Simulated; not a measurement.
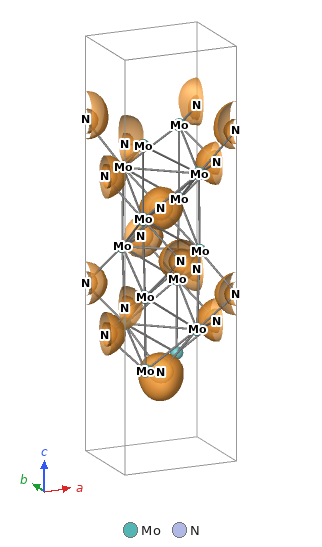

Mo2N (slab). Isosurface of the ELF at 0.7 (orange), seen slightly off an axis. Core shells and regions of very low density are left out. Sticks mark near contacts.

Computed without spin polarisation.

Theory: DFT PBE, scalar-relativistic, plane waves, PAW.

```yaml
crystal:
  lattice:
    - [5.01635, 0.00000, 0.00000]
    - [1.40978, 4.81417, 0.00000]
    - [0.00000, 0.00000, 24.02291]
  atoms:
    - { symbol: Mo, position: [0.27582, 0.26012, 0.31944] }
    - { symbol: Mo, position: [0.72418, 0.73988, 0.31944] }
    - { symbol: N, position: [0.50000, 0.50000, 0.30271] }
    - { symbol: Mo, position: [0.73427, 0.24608, 0.37572] }
    - { symbol: Mo, position: [0.26573, 0.75392, 0.37572] }
    - { symbol: N, position: [0.00000, 0.50000, 0.37403] }
    - { symbol: Mo, position: [0.72934, 0.74243, 0.43696] }
    - { symbol: Mo, position: [0.27066, 0.25757, 0.43696] }
    - { symbol: N, position: [0.00000, 0.00000, 0.43609] }
    - { symbol: Mo, position: [0.23680, 0.73680, 0.50000] }
    - { symbol: Mo, position: [0.76320, 0.26320, 0.50000] }
    - { symbol: N, position: [0.50000, 0.00000, 0.50000] }
    - { symbol: Mo, position: [0.24243, 0.22934, 0.56304] }
    - { symbol: Mo, position: [0.75757, 0.77066, 0.56304] }
    - { symbol: N, position: [0.50000, 0.50000, 0.56391] }
    - { symbol: Mo, position: [0.74608, 0.23427, 0.62428] }
    - { symbol: Mo, position: [0.25392, 0.76573, 0.62428] }
    - { symbol: N, position: [0.00000, 0.50000, 0.62597] }
    - { symbol: Mo, position: [0.76012, 0.77582, 0.68056] }
    - { symbol: Mo, position: [0.23988, 0.22418, 0.68056] }
    - { symbol: N, position: [0.00000, 0.00000, 0.69729] }
```

Describe the localisation domains.

Answer. The ELF exceeds this value in seven regions wrapped around N (the valence shell of each), counted in one cell of 21 atoms. Counts are for one cell; the picture repeats the cell along the surface. Profiles from the grid: Mo–N (1.91 Å): the ELF peaks at about 0.80 in the valence shell of N, 0.6 Å from its nucleus, and drops to about 0.30 between the two atoms. Mo–Mo (2.65 Å): the ELF is about 0.40 at the midpoint.

Run time: the PBE relaxation behind this (21 atoms in its input) needed 26 min of wall time on 2 threads of Arm Neoverse V1, with a peak memory of 2.1 GiB. The command was `dft run input.yaml --threads 2 --pin off --max-ram 5120MiB --backend cpu --events-out ev --progress --plain --runs-dir out`. The host was shared with other jobs. The program was a development build.
